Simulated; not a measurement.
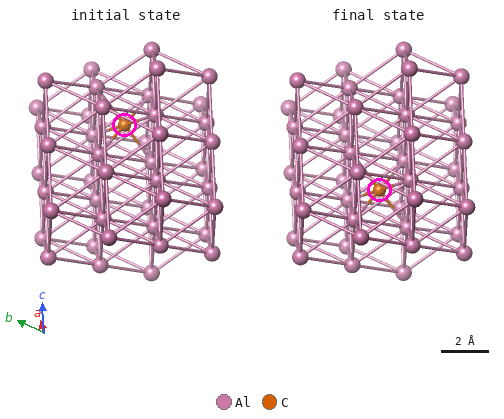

The two relaxed end points of a path for a defect cell of composition Al$_{27}$C (28 atoms in the cell). The picture is a ball-and-stick view of the atoms within 5.6 Å of the middle of the path, seen from a free direction. The moving atom is ringed, with any periodic copies. Bonds to atoms that aren't drawn are left out.

Theory: DFT PBE, scalar-relativistic, plane waves, PAW.

Settings: plane-wave cutoff 420 eV; k-point mesh 3 × 3 × 3; Gaussian smearing 0.1 eV; 3 movable images; climbing image.

Start:
```
CELL_PARAMETERS angstrom
-6.06243 -6.06243 0.00000
-6.06243 0.00000 -6.06243
0.00000 -6.06243 -6.06243
ATOMIC_POSITIONS crystal
Al 0.66675 0.66674 0.66676
Al 0.33300 0.66677 0.66679
Al 0.00437 0.66229 0.66227
Al 0.66676 0.33304 0.66677
Al 0.33333 0.33333 0.66836
Al 0.99834 0.33332 0.66834
Al 0.66224 0.00441 0.66224
Al 0.33333 0.99832 0.66835
Al 0.00435 0.00437 0.66229
Al 0.66678 0.66677 0.33299
Al 0.33333 0.66834 0.33333
Al 0.99835 0.66833 0.33333
Al 0.66835 0.33333 0.33333
Al 0.33336 0.33333 0.33337
Al 0.99836 0.33334 0.33335
Al 0.66835 0.99832 0.33333
Al 0.33335 0.99834 0.33335
Al 0.99992 0.99992 0.33361
Al 0.66228 0.66229 0.00436
Al 0.33333 0.66833 0.99835
Al 0.00432 0.66233 0.00431
Al 0.66834 0.33332 0.99835
Al 0.33334 0.33334 0.99837
Al 0.99991 0.33366 0.99991
Al 0.66229 0.00437 0.00434
Al 0.33361 0.99992 0.99992
Al 0.99989 0.99988 0.99989
C 0.83326 0.83338 0.83324
```

End:
```
CELL_PARAMETERS angstrom
-6.06243 -6.06243 0.00000
-6.06243 0.00000 -6.06243
0.00000 -6.06243 -6.06243
ATOMIC_POSITIONS crystal
Al 0.66224 0.66224 0.67111
Al 0.33333 0.66835 0.66499
Al 0.00436 0.66228 0.67107
Al 0.66836 0.33333 0.66499
Al 0.33333 0.33333 0.66499
Al 0.99992 0.33361 0.66655
Al 0.66227 0.00437 0.67107
Al 0.33361 0.99992 0.66655
Al 0.99991 0.99991 0.66653
Al 0.66677 0.66676 0.33343
Al 0.33299 0.66678 0.33345
Al 0.00434 0.66229 0.32900
Al 0.66679 0.33300 0.33345
Al 0.33335 0.33335 0.33496
Al 0.99837 0.33334 0.33495
Al 0.66229 0.00435 0.32899
Al 0.33335 0.99836 0.33495
Al 0.00431 0.00432 0.32903
Al 0.66676 0.66675 0.99975
Al 0.33333 0.66835 0.00001
Al 0.99835 0.66834 0.99999
Al 0.66835 0.33333 0.00001
Al 0.33337 0.33336 0.99994
Al 0.99835 0.33333 0.99999
Al 0.66834 0.99834 0.99999
Al 0.33333 0.99835 0.00000
Al 0.99989 0.99989 0.00034
C 0.83324 0.83326 0.50012
```

> Predict the minimum-energy path and its barrier.

The barrier is about 0.86 eV in both directions, with image 2 at the top; the ends have the same energy. The C atom travels furthest, 2.86 Å from end to end, along −c, on a straight line. At the highest image its nearest neighbour (Al) is 1.88 Å away, against 2.07 Å at the start, and the surrounding atoms stand up to 0.41 Å off the mean of their end positions. The band is converged.

Energies of the converged images:

```
image  path (Å)  E (eV)
    0      0.00   0.000
    1      0.98   0.732
    2      1.96   0.856
    3      2.73   0.496
    4      3.51   0.000
```

The geometry at the top of the path:

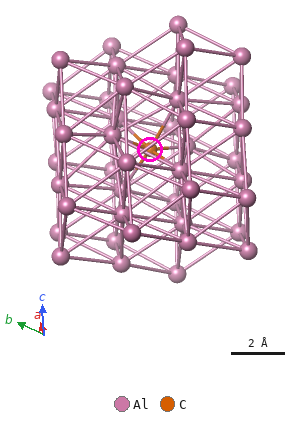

Run time: a run of the PBE path search behind this (28 atoms in its input) took 7.1 min of wall time on 4 threads of Arm Neoverse V1, with a peak memory of 2.3 GiB. The command was `dft run input.yaml --threads 4 --pin off --max-ram 8192MiB --backend cpu --events-out ev --progress --plain --runs-dir out`. The host was shared, and the program was a development build.
